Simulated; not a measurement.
Input file:

```
crystal:
  lattice:
    - [3.1239380587, 0.0, 0.0]
    - [-1.5619690294, 2.7054097187, 0.0]
    - [0.0, 0.0, 16.9375357456]
  atoms:
    - { symbol: W, position: [0.3359117343, 0.6718234686, 0.0] }
    - { symbol: S, position: [0.6592740711, 0.3185481421, 0.9071511715] }
    - { symbol: S, position: [0.6592740711, 0.3185481421, 0.0928488285] }
basis:
  ecutwfc: 420
kpoints:
  mp_grid: { grid: [12, 12, 2] }
hamiltonian:
  xc: pbesol
  pseudopotentials: { kind: paw, paw: { folder: soft_1 } }
  dispersion: d3bj
scf:
  occupations: { method: gaussian, width: 0.05 }
output:
  forces: true
  stress: true
  eigenvalues: true
  write_density: true
  write_potential: true
  elf: true
  volumetric_format: npy
```

Command:

```sh
dft run input.yaml --threads 1 --pin off --max-ram 2048MiB --backend cpu --events-out ev --progress --plain --runs-dir out
```

Below, planes, directions and counts refer to the conventional cell (a = 16.94 Å, b = 3.12 Å, c = 5.41 Å, α = 90.00°, β = 90.00°, γ = 90.00°).

Space group Amm2; a structure from a database of computed crystals, not necessarily the ambient phase; changed on purpose from its base cell (mode 7 frozen in at -0.040 Å, equal normal strain along x, y and z +0.0000); not relaxed (largest force 1.2 eV/Å); PAW files of the earlier set (soft_1).

Theory: DFT PBEsol+D3(BJ), scalar-relativistic, plane waves, PAW.

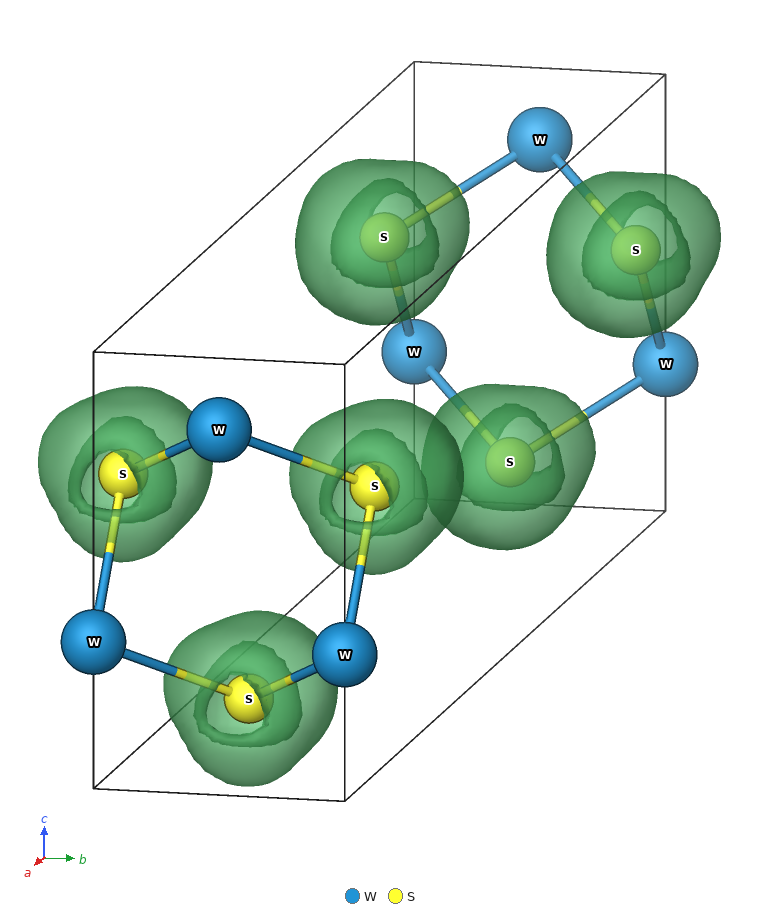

WS2. Isosurface of the ELF at 0.75 (green), seen slightly off an axis. Core shells and regions of very low density are left out. Sticks mark near contacts.

Q: Identify the bonds, lone pairs and shells in this picture.

A: The ELF exceeds this value in four regions wrapped around S (the valence shell of each), counted in one cell of 6 atoms. Regions shared between cells count once.

Values along some short contacts:
W–S (2.35 Å): the ELF peaks at about 0.85 in the valence shell of S, 0.8 Å from its nucleus, and is about 0.50 at the midpoint. W–S (2.41 Å): the ELF peaks at about 0.85 in the valence shell of S, 0.8 Å from its nucleus, and is about 0.45 at the midpoint.

Q: Does the calculation make it a metal, or give it a gap?

A: It is gapped, with a Kohn–Sham gap of 1.9 eV on the k-point mesh, an upper bound to the gap of this method.

The PBEsol+D3(BJ) single point behind this (3 atoms in its input) took 9.5 s of wall time on one thread of AMD EPYC 9R45 (Zen 5), with a peak memory of 0.53 GiB. The host was shared, and the program was a development build.
